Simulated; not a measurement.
# AlWO4: one candidate structure, part 2 of 3

Aim: relax AlWO4 from this start, structure reported for this formula (C2/m, No. 12), and see where it ends.

DFT PBE, scalar-relativistic, plane waves, PAW. The steps go on from the part before.

### Step 3. Coarse relaxation

input.yaml reads:

```yaml
crystal:
  lattice:
    - [4.5345, -2.8525, 0.0]
    - [4.5345, 2.8525, 0.0]
    - [-0.18145, 0.0, 4.53737]
  atoms:
    - { symbol: Al, position: [0.259, 0.259, 0.4858] }
    - { symbol: Al, position: [0.741, 0.741, 0.5142] }
    - { symbol: W, position: [0.2284, 0.7716, 0.0] }
    - { symbol: W, position: [0.7716, 0.2284, 0.0] }
    - { symbol: O, position: [0.9055, 0.3953, 0.3012] }
    - { symbol: O, position: [0.6047, 0.0945, 0.6988] }
    - { symbol: O, position: [0.0945, 0.6047, 0.6988] }
    - { symbol: O, position: [0.3953, 0.9055, 0.3012] }
    - { symbol: O, position: [0.1141, 0.1141, 0.7791] }
    - { symbol: O, position: [0.8859, 0.8859, 0.2209] }
    - { symbol: O, position: [0.4023, 0.4023, 0.1975] }
    - { symbol: O, position: [0.5977, 0.5977, 0.8025] }
basis:
  ecutwfc: 420
kpoints:
  mp_grid: { grid: [4, 4, 4] }
hamiltonian:
  xc: pbe
scf:
  occupations: { method: gaussian, width: 0.1 }
  lower_state_search: "off"
output:
  forces: true
  stress: true
  eigenvalues: true
relax:
  adjacent_minimum: "off"
  f_tol: 0.04
  max_steps: 70
  cell: { stress_tol: 0.4 }
```

Command:

```
dft run input.yaml --threads 1 --pin off --max-ram 2560MiB --backend cpu --events-out ev --progress --plain --runs-dir out
```

The log of the run:

```text
Warning: RAYON_NUM_THREADS=1 ignored (pool sized by the plan → 1); use --threads N
Engine: dft, aarch64-unknown-linux-gnu
Pseudopotentials: kind: paw
Pseudopotential: Al, paw, valence charge 3, recommended cutoff 420 eV (normal), Al.paw
Pseudopotential: W, paw, valence charge 14, recommended cutoff 420 eV (normal), W.paw
Pseudopotential: O, paw, valence charge 6, recommended cutoff 420 eV (normal), O.paw
Functional definition: PBE
  parameter kappa = 0.804
  parameter beta = 0.06672455060314922
  exchange = pbe_x(kappa = kappa, mu = beta*pi^2/3)
  correlation = pbe_c(beta = beta)
Crystal: 12 atoms, lattice volume = 117.379 Å³
Basis set: ecut = 420 eV, 2285 PW (Γ), exchange–correlation on 72×72×64 points (8 copies of the dense FFT grid, shifted against one another)
Bands: 53, of which v1, the nominal top of the filled ones, is band 41 counted from 1 (40 counted from 0)
Symmetry: 4 space group operations
Space group: C2/m (ITA 12), of the structure as read, at distance tolerance 4.9e-5 Å
k-points: 24 of 64
Non-local potential: Al, projectors of the file, l = 0: 2, l = 1: 2, l = 2: 1
Non-local potential: W, projectors of the file, l = 0: 3, l = 1: 2, l = 2: 2, l = 3: 1
Non-local potential: O, projectors of the file, l = 0: 2, l = 1: 2, l = 2: 1
PAW form: soft (Blöchl's): semilocal exchange-correlation on the pseudo side does not see the compensation charge
PAW one-centre angular grid: Al, 110 points (default); XC on 64 Gauss nodes
PAW one-centre angular grid: W, 590 points (default); XC on 64 Gauss nodes
PAW one-centre angular grid: O, 110 points (default); XC on 64 Gauss nodes
Initial density: superposition of atomic densities (neutral atoms: chi_scale 0, normalization atom), corrected by the library's trained network
Initial wavefunctions: pseudopotential atomic-orbital guess
Functional: x = pbe(κ = 0.804, μ = 0.2195149727645171), c = pbe(β = 0.06672455060314922)
SCF iter   1: F=—  HF=-26393.673133 eV  |F-HF|=—  |Δ(HF+E_count)|=         —  Δρ=3.72e-3  dr2=4.77e-3  ethr=1.77e-3  ⟨swp⟩=6.2  Hψ=5307  notcnv=0  defer=24
preconditioner: auto → Resta (q_TF=auto, 2.570 Å⁻¹)  ε∞=5.3  [insulator: Δε(μ)=1.145 eV  Ē_g=13.490 eV  σ=0.100 eV  W_gap=1.00  n_scr=26 (ndim 8)  ℏωp=27.8 eV  f_vac=0.000  D(μ)=0.00/eV (n_scr^D=0)  ε∞_Penn≈5.3]
SCF iter   2: F=—  HF=-26393.677212 eV  |F-HF|=—  |Δ(HF+E_count)|=   4.08e-3  Δρ=2.04e-3  dr2=1.45e-3  ethr=5.82e-6  ⟨swp⟩=2.1  Hψ=2430  notcnv=0  defer=35
SCF iter   3: F=—  HF=-26393.678884 eV  |F-HF|=—  |Δ(HF+E_count)|=   1.67e-3  Δρ=2.44e-4  dr2=3.31e-5  ethr=1.76e-6  ⟨swp⟩=2.0  Hψ=1707  notcnv=0  defer=35
SCF iter   4: F=—  HF=-26393.678984 eV  |F-HF|=—  |Δ(HF+E_count)|=   1.01e-4  Δρ=6.78e-5  dr2=3.30e-6  ethr=4.04e-8  ⟨swp⟩=2.0  Hψ=1891  notcnv=0  defer=35
SCF iter   5: F=—  HF=-26393.678987 eV  |F-HF|=—  |Δ(HF+E_count)|=   2.53e-6  Δρ=1.31e-5  dr2=1.86e-7  ethr=4.02e-9  ⟨swp⟩=2.0  Hψ=1708  notcnv=0  defer=35
SCF iter   6: F=-26393.678987 eV  HF=-26393.678987 eV  |F-HF|=8.88e-9  |Δ(HF+E_count)|=   1.75e-7  Δρ=4.07e-6  dr2=2.07e-8  ethr=1.22e-10  ⟨swp⟩=12.5  Hψ=5942  notcnv=0
SCF 1 converged in 6 iterations: F = -26393.678987 eV  dr2 = 2.07e-8
relax step   1: F+E_penalty+E_count = -26393.67898695 eV  Δ(F+E_penalty+E_count) = +0.000e0 eV  max|allowed force component| = 5.429e-1 eV/Å  Δτ_max = 0.0000 Å  P = +11.611 GPa  Ω = 117.379 Å³  (6 SCF iters, dr2 threshold 1.00e-7 eV, accepted)
Crystal: 12 atoms, lattice volume = 120.941 Å³
Basis set: ecut = 420 eV, 2361 PW (Γ), exchange–correlation on 72×72×64 points (8 copies of the dense FFT grid, shifted against one another)
Initial density: handed on by an earlier stage of this run
Initial wavefunctions: those handed on with the density
iter 1 solved again at ethr=6.22e-5 eV; its pass at ethr=3.10e-3 eV (dr2=5.10e-2 eV) is discarded
SCF iter   1: F=—  HF=-26393.830801 eV  |F-HF|=—  |Δ(HF+E_count)|=         —  Δρ=7.22e-3  dr2=5.12e-2  ethr=6.22e-5  ⟨swp⟩=2.1  Hψ=5548  notcnv=0
preconditioner: auto → Resta (q_TF=auto, 2.557 Å⁻¹)  ε∞=5.4  [insulator: Δε(μ)=1.109 eV  Ē_g=13.089 eV  σ=0.100 eV  W_gap=1.00  n_scr=26 (ndim 8)  ℏωp=27.4 eV  f_vac=0.002  D(μ)=0.00/eV (n_scr^D=0)  ε∞_Penn≈5.4]
SCF iter   2: F=—  HF=-26393.816433 eV  |F-HF|=—  |Δ(HF+E_count)|=   1.44e-2  Δρ=2.58e-3  dr2=8.13e-3  ethr=6.22e-5  ⟨swp⟩=2.0  Hψ=1809  notcnv=0
SCF iter   3: F=—  HF=-26393.814538 eV  |F-HF|=—  |Δ(HF+E_count)|=   1.89e-3  Δρ=7.30e-4  dr2=6.10e-4  ethr=9.92e-6  ⟨swp⟩=2.0  Hψ=1871  notcnv=0
SCF iter   4: F=—  HF=-26393.814767 eV  |F-HF|=—  |Δ(HF+E_count)|=   2.28e-4  Δρ=1.28e-4  dr2=2.30e-5  ethr=7.44e-7  ⟨swp⟩=2.7  Hψ=2138  notcnv=0
SCF iter   5: F=—  HF=-26393.814784 eV  |F-HF|=—  |Δ(HF+E_count)|=   1.79e-5  Δρ=4.14e-5  dr2=2.12e-6  ethr=2.80e-8  ⟨swp⟩=2.0  Hψ=1822  notcnv=0
SCF iter   6: F=-26393.814786 eV  HF=-26393.814786 eV  |F-HF|=3.53e-8  |Δ(HF+E_count)|=   1.12e-6  Δρ=1.01e-5  dr2=1.15e-7  ethr=1.46e-9  ⟨swp⟩=8.5  Hψ=5427  notcnv=0
SCF 2 converged in 6 iterations: F = -26393.814786 eV  dr2 = 1.15e-7
relax step   2: F+E_penalty+E_count = -26393.81478560 eV  Δ(F+E_penalty+E_count) = -1.358e-1 eV  max|allowed force component| = 1.905e-1 eV/Å  Δτ_max = 0.0176 Å  P = +1.313 GPa  Ω = 120.941 Å³  energy of the carried Pulay correction = -1.803e-2 eV  (6 SCF iters, dr2 threshold 1.20e-6 eV, accepted)
Crystal: 12 atoms, lattice volume = 121.615 Å³
Basis set: ecut = 420 eV, 2377 PW (Γ), exchange–correlation on 72×72×64 points (8 copies of the dense FFT grid, shifted against one another)
iter 1 solved again at ethr=5.53e-6 eV; its pass at ethr=3.10e-3 eV (dr2=4.53e-3 eV) is discarded
SCF iter   1: F=—  HF=-26393.824650 eV  |F-HF|=—  |Δ(HF+E_count)|=         —  Δρ=1.63e-3  dr2=4.51e-3  ethr=5.53e-6  ⟨swp⟩=2.4  Hψ=5351  notcnv=0
preconditioner: auto → Resta (q_TF=auto, 2.555 Å⁻¹)  ε∞=5.4  [insulator: Δε(μ)=1.113 eV  Ē_g=13.055 eV  σ=0.100 eV  W_gap=1.00  n_scr=26 (ndim 8)  ℏωp=27.4 eV  f_vac=0.000  D(μ)=0.00/eV (n_scr^D=0)  ε∞_Penn≈5.4]
SCF iter   2: F=—  HF=-26393.823805 eV  |F-HF|=—  |Δ(HF+E_count)|=   8.45e-4  Δρ=7.19e-4  dr2=1.12e-3  ethr=5.50e-6  ⟨swp⟩=1.0  Hψ=1272  notcnv=0
SCF iter   3: F=—  HF=-26393.823628 eV  |F-HF|=—  |Δ(HF+E_count)|=   1.78e-4  Δρ=1.48e-4  dr2=4.67e-5  ethr=1.36e-6  ⟨swp⟩=2.6  Hψ=1863  notcnv=0
SCF iter   4: F=—  HF=-26393.823620 eV  |F-HF|=—  |Δ(HF+E_count)|=   8.00e-6  Δρ=4.36e-5  dr2=3.01e-6  ethr=5.70e-8  ⟨swp⟩=2.2  Hψ=1855  notcnv=0
iter 5 did not close the SCF: its close was put off for the readings that it lacked (scf_convergence_deferred on its scf_iter line)
SCF iter   5: F=-26393.823620 eV  HF=-26393.823620 eV  |F-HF|=3.35e-8  |Δ(HF+E_count)|=   2.54e-7  Δρ=9.91e-6  dr2=1.50e-7  ethr=3.67e-9  ⟨swp⟩=2.2  Hψ=1949  notcnv=0
SCF iter   6: F=-26393.823620 eV  HF=-26393.823620 eV  |F-HF|=1.60e-10  |Δ(HF+E_count)|=   6.72e-8  Δρ=2.91e-6  dr2=9.59e-9  ethr=1.83e-10  ⟨swp⟩=4.4  Hψ=4954  notcnv=0
SCF 3 converged in 6 iterations: F = -26393.823620 eV  dr2 = 9.59e-9
relax step   3: F+E_penalty+E_count = -26393.82361990 eV  Δ(F+E_penalty+E_count) = -8.834e-3 eV  max|allowed force component| = 1.195e-1 eV/Å  Δτ_max = 0.0079 Å  P = +0.220 GPa  Ω = 121.615 Å³  energy of the carried Pulay correction = -2.138e-2 eV  (6 SCF iters, dr2 threshold 1.20e-6 eV, accepted)
[... 13 lines left out ...]
relax step   4: F+E_penalty+E_count = -26393.82492306 eV  Δ(F+E_penalty+E_count) = -1.303e-3 eV  max|allowed force component| = 7.844e-2 eV/Å  Δτ_max = 0.0057 Å  P = -0.099 GPa  Ω = 121.867 Å³  energy of the carried Pulay correction = -2.263e-2 eV  (6 SCF iters, dr2 threshold 8.93e-7 eV, accepted)
[... 13 lines left out ...]
relax step   5: F+E_penalty+E_count = -26393.82627340 eV  Δ(F+E_penalty+E_count) = -1.350e-3 eV  max|allowed force component| = 4.393e-2 eV/Å  Δτ_max = 0.0101 Å  P = -0.008 GPa  Ω = 121.817 Å³  energy of the carried Pulay correction = -2.238e-2 eV  (6 SCF iters, dr2 threshold 3.85e-7 eV, accepted)
[... 12 lines left out ...]
relax step   6: F+E_penalty+E_count = -26393.82642488 eV  Δ(F+E_penalty+E_count) = -1.515e-4 eV  max|allowed force component| = 4.259e-3 eV/Å  Δτ_max = 0.0013 Å  P = +0.001 GPa  Ω = 121.804 Å³  energy of the carried Pulay correction = -2.231e-2 eV  (6 SCF iters, dr2 threshold 1.21e-7 eV, accepted)
[... 12 lines left out ...]
relax step   7: F+E_penalty+E_count = -26393.85432523 eV  Δ(F+E_penalty+E_count) = -2.790e-2 eV  max|allowed force component| = 4.221e-3 eV/Å  Δτ_max = 0.0000 Å  P = +0.391 GPa  Ω = 121.804 Å³  stress off target by 4.45e-1 GPa  SCF on the basis re-selected at this cell (its energy is not comparable with the rows above)  (6 SCF iters)
[... 14 lines left out ...]
relax step   8: F+E_penalty+E_count = -26393.85363568 eV  Δ(F+E_penalty+E_count) = +6.896e-4 eV  max|allowed force component| = 6.134e-3 eV/Å  Δτ_max = 0.0007 Å  P = +0.017 GPa  Ω = 121.994 Å³  energy of the carried Pulay correction = -9.505e-4 eV  (6 SCF iters, dr2 threshold 4.96e-7 eV, accepted)
iter 1 solved again at ethr=8.71e-8 eV; its pass at ethr=3.10e-3 eV (dr2=7.14e-5 eV) is discarded
SCF iter   1: F=—  HF=-26393.854454 eV  |F-HF|=—  |Δ(HF+E_count)|=         —  Δρ=5.16e-5  dr2=1.09e-7  ethr=8.71e-8  ⟨swp⟩=3.3  Hψ=8690  notcnv=0
preconditioner: auto → Resta (q_TF=auto, 2.554 Å⁻¹)  ε∞=5.4  [insulator: Δε(μ)=1.110 eV  Ē_g=13.050 eV  σ=0.100 eV  W_gap=1.00  n_scr=26 (ndim 8)  ℏωp=27.3 eV  f_vac=0.000  D(μ)=0.00/eV (n_scr^D=0)  ε∞_Penn≈5.4]
SCF iter   2: F=—  HF=-26393.854460 eV  |F-HF|=—  |Δ(HF+E_count)|=   5.98e-6  Δρ=2.59e-5  dr2=2.41e-8  ethr=1.33e-10  ⟨swp⟩=3.1  Hψ=2689  notcnv=0
iter 3 did not close the SCF: its close was put off for the readings that it lacked (scf_convergence_deferred on its scf_iter line)
SCF iter   3: F=-26393.854468 eV  HF=-26393.854468 eV  |F-HF|=2.91e-7  |Δ(HF+E_count)|=   7.57e-6  Δρ=5.11e-6  dr2=1.11e-9  ethr=2.94e-11  ⟨swp⟩=2.6  Hψ=1965  notcnv=0
iter 4 did not close the SCF: its close was put off for the readings that it lacked (scf_convergence_deferred on its scf_iter line)
SCF iter   4: F=-26393.854468 eV  HF=-26393.854468 eV  |F-HF|=1.96e-10  |Δ(HF+E_count)|=   2.91e-7  Δρ=2.70e-7  dr2=3.91e-11  ethr=1.36e-12  ⟨swp⟩=2.0  Hψ=1807  notcnv=0
iter 5 did not close the SCF: its close was put off for the readings that it lacked (scf_convergence_deferred on its scf_iter line)
SCF iter   5: F=-26393.854468 eV  HF=-26393.854468 eV  |F-HF|=3.64e-12  |Δ(HF+E_count)|=  1.93e-10  Δρ=5.34e-8  dr2=4.02e-12  ethr=1.00e-12  ⟨swp⟩=1.0  Hψ=1272  notcnv=0
iter 6 did not close the SCF: its close was put off for the readings that it lacked (scf_convergence_deferred on its scf_iter line)
SCF iter   6: F=-26393.854468 eV  HF=-26393.854468 eV  |F-HF|=3.64e-12  |Δ(HF+E_count)|=  2.18e-11  Δρ=1.67e-8  dr2=2.32e-13  ethr=1.00e-12  ⟨swp⟩=1.0  Hψ=1272  notcnv=0
SCF iter   7: F=-26393.854468 eV  HF=-26393.854468 eV  |F-HF|=7.28e-12  |Δ(HF+E_count)|=  1.09e-11  Δρ=4.16e-9  dr2=1.76e-14  ethr=1.00e-12  ⟨swp⟩=2.2  Hψ=3063  notcnv=0
SCF 9 converged in 7 iterations: F = -26393.854468 eV  dr2 = 1.76e-14
relax step   9: F+E_penalty+E_count = -26393.85446780 eV  Δ(F+E_penalty+E_count) = -8.321e-4 eV  max|allowed force component| = 6.144e-3 eV/Å  Δτ_max = 0.0000 Å  P = +0.023 GPa  Ω = 121.994 Å³  stress off target by 3.05e-2 GPa  SCF on the basis re-selected at this cell (its energy is not comparable with the rows above)  (7 SCF iters)
basis re-selected at this cell: Δ(F+E_penalty+E_count) = -8.321e-4 eV, ΔP = +0.006 GPa vs the last step (what re-selecting the basis moved, of the pressure what is left beyond the Pulay correction that the steps carried, after the strain that the cell walked since its last selection, with what the two solves' SCF thresholds leave and, on support functions, any second-order correction that the steps lacked; it is no measure of the basis error at this ecutwfc). This SCF's stress stands 3.05e-2 GPa from its target on what of the cell is left free (relax.cell.stress_tol is 4.00e-1 GPa) and its largest allowed force component is 6.14e-3 eV/Å (relax.f_tol is 4.00e-2 eV/Å): within both
SCF converged after 7 iterations
Free energy (F): -26393.854468 eV
Harris-Foulkes:  -26393.854468 eV  (|F-HF|=7.28e-12)
Internal energy: -26393.854468 eV  (E = F + TS)
E sigma→0 (E₀):  -26393.854468 eV
Fermi energy:    11.154228 eV
--- Per-component energies (eV) ---
  E_band       = -409.254645
  E_kinetic    = 2358.958723
  E_local      = -4916.159985  (includes V_loc(G=0)·N_el)
  E_nonlocal   = 397.998666
  E_hartree    = 1791.375386
  E_xc         = -1204.698094
  E_vxc        = -1290.263052  (∫ρ·V_xc dr)
  E_paw        = -19324.160390  (= ΣΔE_a)
  E_vpaw       = -542.559417  (= ΣTr[D̂ρ^β])
  E_aug_tail   = 0.019642  (compensation charges beyond the density's cutoff)
  E_ewald      = -5497.188415
  E_smearing   = -0.000000  (= −TS)
  E_closure    = 0.000000  (closes the sum)
  Σ components = -26393.854468   (vs F -26393.854468, Δ=0.00e0)
--- Forces (eV/Å), atoms counted from 1 ---
  atom   1  Al    -0.00015961    -0.00000000    -0.00051444
  atom   2  Al     0.00015961     0.00000000     0.00051444
  atom   3  W      0.00000000     0.00614419    -0.00000000
  atom   4  W      0.00000000    -0.00614419     0.00000000
  atom   5  O      0.00165759     0.00073438     0.00157004
  atom   6  O     -0.00165759     0.00073438    -0.00157004
  atom   7  O     -0.00165759    -0.00073438    -0.00157004
  atom   8  O      0.00165759    -0.00073438     0.00157004
  atom   9  O     -0.00261114    -0.00000000     0.00277804
  atom  10  O      0.00261114     0.00000000    -0.00277804
  atom  11  O     -0.00070552    -0.00000000    -0.00028720
  atom  12  O      0.00070552     0.00000000     0.00028720
  max |Σ_I F_I| component: 1.30e-18 eV/Å
--- Stress (GPa, compression-positive) ---
        0.029164       0.000000       0.000077
        0.000000       0.007965       0.000000
        0.000077       0.000000       0.030456
  P = ⅓ Tr σ = 0.0225 GPa (0.225 kbar)
--- Band table (eV; the first three rows and the last of 24) ---
  k-point 0: bands = ["-64.4248", "-64.3692", "-29.0615", "-28.9699", "-28.8887", "-28.5114", "-28.3507", "-28.2122", "-9.5463", "-8.2519", "-7.8196", "-7.6821", "-7.5505", "-7.2939", "-7.2917", "-7.2521", "2.1425", "2.7062", "3.9261", "4.0725", "4.1007", "4.7853", "4.9683", "5.1232", "5.2856", "5.4144", "5.8037", "6.0654", "6.8278", "6.8436", "6.8783", "7.1279", "7.2052", "7.5903", "8.2627", "8.4755", "8.5531", "8.9340", "8.9413", "9.6645", "10.3014", "11.9523", "12.4265", "13.1788", "13.3970", "14.4644", "15.6445", "16.9267", "16.9300", "17.3099", "18.4784", "18.6333", "20.3007"]
  k-point 1: bands = ["-64.4248", "-64.3692", "-29.0613", "-28.9705", "-28.8891", "-28.5120", "-28.3511", "-28.2121", "-9.2980", "-8.2871", "-7.9904", "-7.9780", "-7.6287", "-7.2765", "-7.1796", "-7.0932", "2.6844", "2.8583", "3.6549", "3.6941", "3.9165", "4.2663", "4.5216", "5.0606", "5.3454", "5.8577", "6.0542", "6.5472", "6.8691", "6.9097", "7.1111", "7.4029", "7.5561", "7.6524", "8.1136", "8.3666", "8.3848", "8.6839", "8.8032", "9.3698", "10.4441", "11.8646", "12.4479", "13.1267", "13.4477", "14.4714", "16.2538", "16.8281", "16.9693", "17.6491", "18.2324", "18.7364", "19.5145"]
  k-point 2: bands = ["-64.4248", "-64.3692", "-29.0611", "-28.9711", "-28.8896", "-28.5126", "-28.3515", "-28.2121", "-8.7195", "-8.6292", "-8.1279", "-8.1217", "-7.9535", "-7.2629", "-6.9773", "-6.9721", "2.9955", "3.0970", "3.1730", "3.3169", "4.1128", "4.6826", "4.9188", "4.9985", "5.1405", "5.3896", "5.4467", "6.4521", "6.9667", "7.2392", "7.4144", "7.4744", "7.6898", "7.8942", "8.1637", "8.2616", "8.4287", "8.8355", "8.8759", "8.9460", "10.5361", "11.7306", "12.4361", "13.0759", "13.4393", "14.4680", "16.7568", "16.8450", "17.0228", "17.9131", "18.0716", "18.5673", "19.1148"]
  k-point 23: bands = ["-64.4248", "-64.3692", "-29.0615", "-28.9721", "-28.8887", "-28.5138", "-28.3507", "-28.2120", "-8.9348", "-8.3116", "-8.2645", "-7.6802", "-7.5521", "-7.4226", "-7.4084", "-7.2923", "2.1492", "2.6875", "3.9194", "4.1416", "4.8698", "4.9181", "5.1376", "5.2830", "5.3346", "5.8155", "6.0595", "6.3764", "6.6964", "6.8139", "7.0718", "7.1755", "7.4329", "7.5163", "7.9128", "8.0084", "8.0590", "8.0634", "8.4345", "8.4596", "10.5042", "11.9615", "12.4132", "13.2359", "14.0971", "14.5014", "15.4465", "16.9110", "16.9800", "18.4831", "18.7784", "19.8334", "20.7314"]
--- Relaxed structure (7 steps of the walk, 7 accepted, 2 SCFs on fresh bases) ---
  F+E_penalty+E_count = -26393.85446780 eV   max|allowed force component| = 6.144e-3 eV/Å   (the final SCF, on the basis selected at the relaxed cell)
  cell:  # Å, volume = 121.9945 Å³
    - [4.600723844530591, -2.8824488117923646, -0.0037883408885302687]
    - [4.600723844530591, 2.8824488117923646, -0.003788340888530286]
    - [-0.18789071471771226, -1.3857712510900419e-17, 4.599779588900299]
  atoms:
    - { symbol: Al, position: [0.26042176170297987, 0.26042176170297987, 0.4890497505390792] }
    - { symbol: Al, position: [0.7395782382970201, 0.7395782382970201, 0.5109502494609208] }
    - { symbol: W, position: [0.22830330053666653, 0.7716966994633334, -2.168404344971009e-19] }
    - { symbol: W, position: [0.7716966994633334, 0.22830330053666653, -1.0842021724855044e-19] }
    - { symbol: O, position: [0.9041526538764689, 0.39642103296284664, 0.3017172217984297] }
    - { symbol: O, position: [0.6035789670371531, 0.09584734612353069, 0.6982827782015703] }
    - { symbol: O, position: [0.09584734612353067, 0.6035789670371531, 0.6982827782015703] }
    - { symbol: O, position: [0.39642103296284664, 0.9041526538764689, 0.30171722179842964] }
    - { symbol: O, position: [0.11422886018503257, 0.11422886018503259, 0.7783588981190265] }
    - { symbol: O, position: [0.8857711398149672, 0.8857711398149672, 0.22164110188097358] }
    - { symbol: O, position: [0.40265876633569087, 0.40265876633569087, 0.19940106718183437] }
    - { symbol: O, position: [0.597341233664309, 0.597341233664309, 0.8005989328181654] }
```

It took 98 s on 1 thread of Arm Neoverse V2, shared host; peak memory 0.45 GiB.

The steps of the relaxation:

| step | energy from step 1 (eV/cell) | largest force component (eV/Å) | pressure (GPa) | volume (Å³) |
| --- | --- | --- | --- | --- |
| 1 | 0.0000 | 0.5429 | 11.61 | 117.38 |
| 2 | -0.1358 | 0.1905 | 1.31 | 120.94 |
| 3 | -0.1446 | 0.1195 | 0.22 | 121.61 |
| 4 | -0.1459 | 0.0784 | -0.10 | 121.87 |
| 5 | -0.1473 | 0.0439 | -0.01 | 121.82 |
| 6 | -0.1474 | 0.0043 | 0.00 | 121.80 |
| 7 | -0.1753 | 0.0042 | 0.39 | 121.80 |
| 8 | -0.1746 | 0.0061 | 0.02 | 121.99 |
| 9 | -0.1755 | 0.0061 | 0.02 | 121.99 |

Step 1 is the start. Steps 7, 9 each repeat the geometry before them on a plane-wave basis chosen anew, so the energy can jump there without any move.

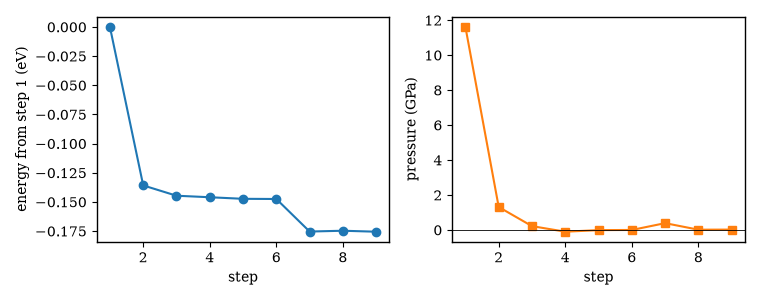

Energy and pressure along the relaxation.

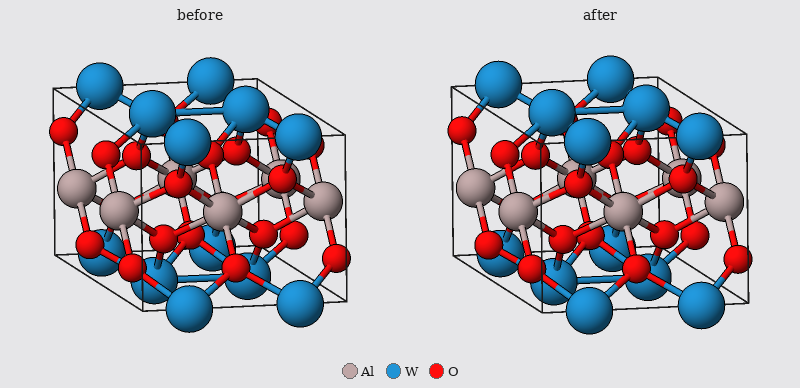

The structure before (left) and after (right) the relaxation, drawn at the same scale.

Lengths and angles in the start's conventional setting:

|  | before | after | change |
| --- | --- | --- | --- |
| a (Å) | 9.069 | 9.201 | +1.5 % |
| b (Å) | 5.705 | 5.765 | +1.0 % |
| c (Å) | 4.541 | 4.604 | +1.4 % |
| β (°) | 92.29 | 92.39 | +0.1 % |
| volume (Å³/atom) | 9.78 | 10.17 | +3.9 % |
| shortest distance (Å) | 1.881 | 1.907 | +1.4 % |
| space group (0.01 Å) | C2/m | C2/m | same |

The run keeps the 4 symmetry operations of the start, so it could not have lowered the symmetry.

[end of part 2 of 3]
